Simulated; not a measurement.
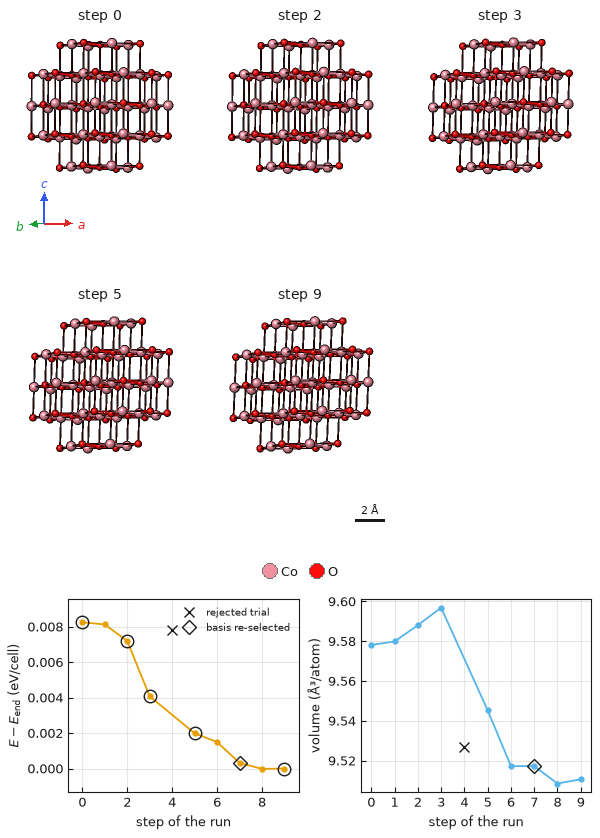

Frames of a relaxation of a crystal of CoO (built on the database_166 type), marked on the history of the run. The picture is a ball-and-stick view of the conventional cell (4 times the calculation's cell), seen from a free direction. Lengths and directions refer to the drawn axes.

Case: structure listed in a database for this formula (R-3m, No. 166).

The calculation used DFT PBE, scalar-relativistic, plane waves, PAW. Set-up: plane-wave cutoff 420 eV; k-point mesh 24 × 24 × 24; occupations gaussian; smearing width 0.1 eV; collinear spin; cell and atoms relaxed; force threshold 0.01 eV/Å; at most 80 steps.

### Describe the path.

The run was cut off at its time limit before it had confirmed the relaxation, so the last structure need not be the relaxed one. The atoms keep their places relative to the cell (all moves are under 0.005 Å). The drawn cell changes as follows: a = b = c 4.247 → 4.245 Å (−0.1 %), α 90.3° → 93.4°, β 89.7° → 86.6°, γ 89.7° → 86.6°; the volume changes by −0.7 %. Bond angles that change, for instance: Co–O–Co 90.3° → 93.4°, O–Co–O 90.3° → 93.4°, Co–O–Co 89.7° → 86.6°. The space group stays R-3m (No. 166). The energy falls by 8.2 meV per cell of the calculation in 7 accepted moves (9 points after the start). All forces vanish by symmetry, so only the cell relaxes. The pressure goes from 0.07 to 0.00 GPa. The line search rejected the trial step at point 4 of the run, counted from 0. At 1 point the geometry stayed and the basis and grid were re-selected for the new cell (energy shift of 1.2 meV per cell of the calculation at most each time). The run took 12 min on 1 thread of Arm Neoverse V2, with other jobs on the host, peak memory 0.96 GiB. From step 0 to 2: volume +0.1 %, energy −1.1 meV per cell of the calculation. From step 2 to 3: energy −3.1 meV per cell of the calculation. From step 3 to 5: volume −0.5 %, energy −2.1 meV per cell of the calculation. From step 5 to 9: volume −0.4 %, energy −2.0 meV per cell of the calculation.
